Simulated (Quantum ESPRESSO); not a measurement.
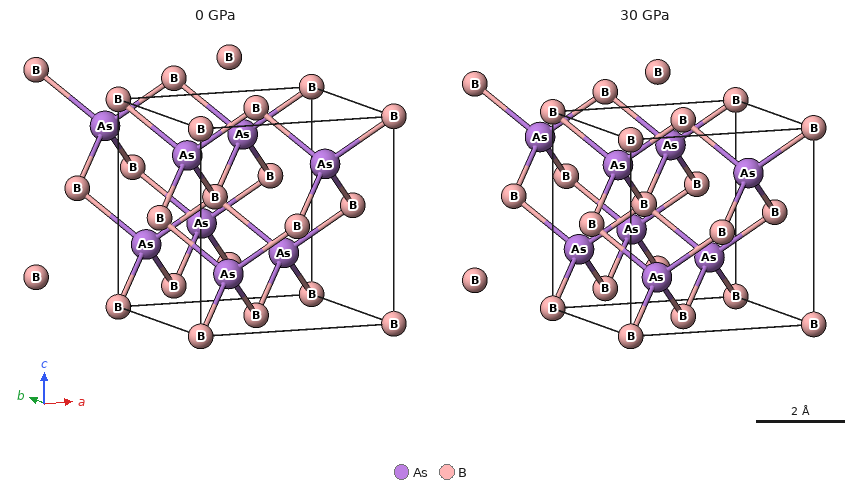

Crystalline BAs (set up in F-43m), relaxed (cell and atoms) at several target pressures. The picture shows the first and the last member. The picture is a ball-and-stick view of the conventional cell (4 times the calculation's cell), repeated 1 × 2 × 1 with one cell outlined, seen slightly off an axis. Lengths and directions refer to the drawn axes.

Computed with Quantum ESPRESSO 7.5: PBE, SSSP 1.3 efficiency PBE. Set-up: plane-wave cutoff 857.2 eV; k-point mesh 10 × 10 × 10; occupations fermi-dirac; smearing width 0.05 eV; no spin polarisation.

| pressure (GPa) | volume (Å³/atom) | a (Å) |
| --- | --- | --- |
| 0 | 13.968 | 4.817 |
| 2 | 13.763 | 4.793 |
| 5 | 13.484 | 4.760 |
| 10 | ? | ? |
| 20 | 12.405 | 4.630 |
| 30 | 11.871 | 4.562 |

One row is withheld. What does the calculation give there?

Answer. Murnaghan's form V = V₀(1 + B′P/B₀)^(−1/B′), with V₀ = 13.968 Å³ from the row at zero pressure, fits the other rows with B₀ = 133 GPa and B′ = 3.86 (largest miss 0.005 Å³). At 10 GPa it gives 13.968 × (1 + 3.86 × 10/133)^(−1/3.86) = 13.076 Å³ per atom. The calculation gives 13.075 Å³/atom (a = 4.712 Å). The estimate is 0.001 Å³/atom too high. From the first member to the last: As–B 2.086 → 1.976 Å.

The whole series:

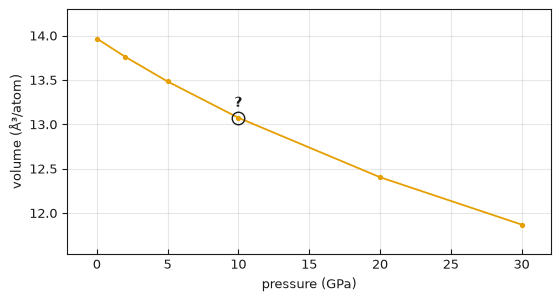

Whether another phase lies lower wasn't checked.

Cost: 6 timed runs behind this (PBE cell relaxation; inputs of 2 atoms) took 41 to 50 s of wall time each (median 45 s), on one thread of Arm Neoverse V1. Launch command: `OMP_NUM_THREADS=1 pw.x -in pw.in > pw.out`. The hosts were shared with other jobs, which can slow a run.
